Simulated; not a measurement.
```
Te Mo
1.0
     3.40957    0.00000    0.00000
     0.00000    5.90555    0.00000
     0.00000    0.00000    7.37728
Te Mo
4 2
Direct
  0.98542 0.33940 0.75500
  0.48542 0.83940 0.75500
  0.01458 0.33940 0.24500
  0.51458 0.83940 0.24500
  0.50000 0.48386 0.00000
  0.00000 0.98386 0.00000
```

Space group C2; a cell that goes back to a database of computed crystals (as listed there, or changed since), not necessarily the ambient phase; not relaxed (largest force 1.9 eV/Å); computed without spin polarisation.

Computed with DFT LDA+D3(BJ), scalar-relativistic, plane waves, PAW.

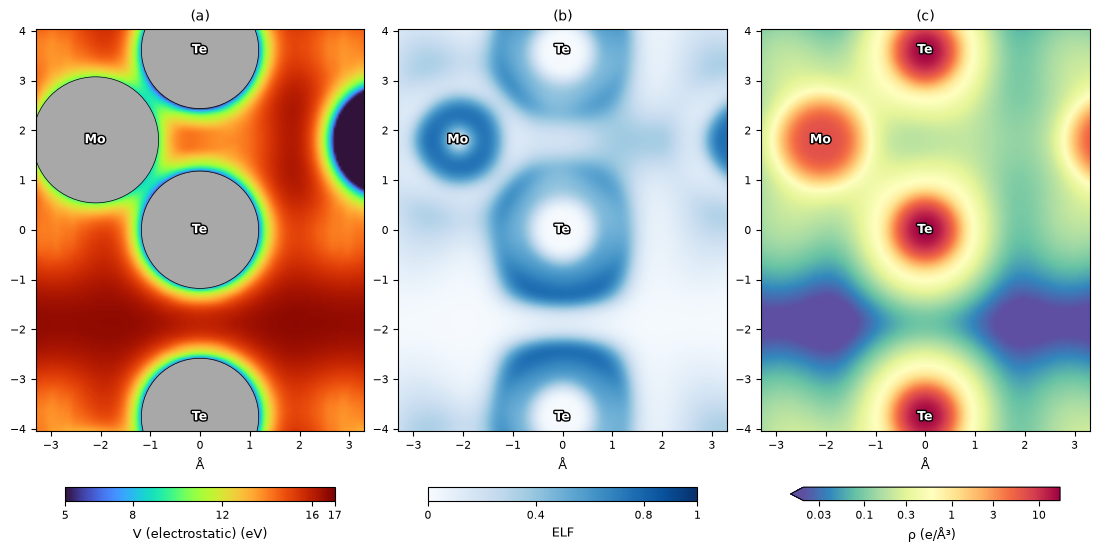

Te₂Mo. (a) electrostatic potential (local pseudopotential plus Hartree) felt by an electron; (b) electron localisation function; (c) valence pseudo-density on the (100) plane of the conventional cell. Grey discs cover the atomic cores in the potential map.

In a PAW calculation such maps are meaningful between the atoms, not at the nuclei.

> Describe what can be read from this map.

- The plane passes through Te and Mo nuclei.
- Te–Mo (2.77 Å): ρ is about 0.41 e/Å³ halfway; the ELF peaks at about 0.60 in the valence shell of Te, 1.2 Å from its nucleus, and is about 0.50 at the midpoint.
- Between the atoms the lowest density in this plane is 0.01 e/Å³.
- The features right at Mo lie inside the PAW spheres, where the map follows smoothed inner orbitals and isn't to be read closely.
- Outside the cores the potential energy rises away from the atoms and is highest about 2.7 Å from the nearest atoms; its zero is arbitrary.

> Does the calculation give a band gap?

It is gapped, with a Kohn–Sham gap of 0.75 eV at the computed k-points (the band edges may lie off the mesh, which would make the gap smaller).

The LDA+D3(BJ) single point behind this (3 atoms in its input) took 40 s on one thread of Arm Neoverse N1, with a peak memory of 0.4 GiB. Launch command: `dft run input.yaml --threads 1 --pin off --max-ram 2048MiB --backend cpu --events-out ev --progress --plain --runs-dir out`. The host was shared, so the time is rough. The program was a development build.
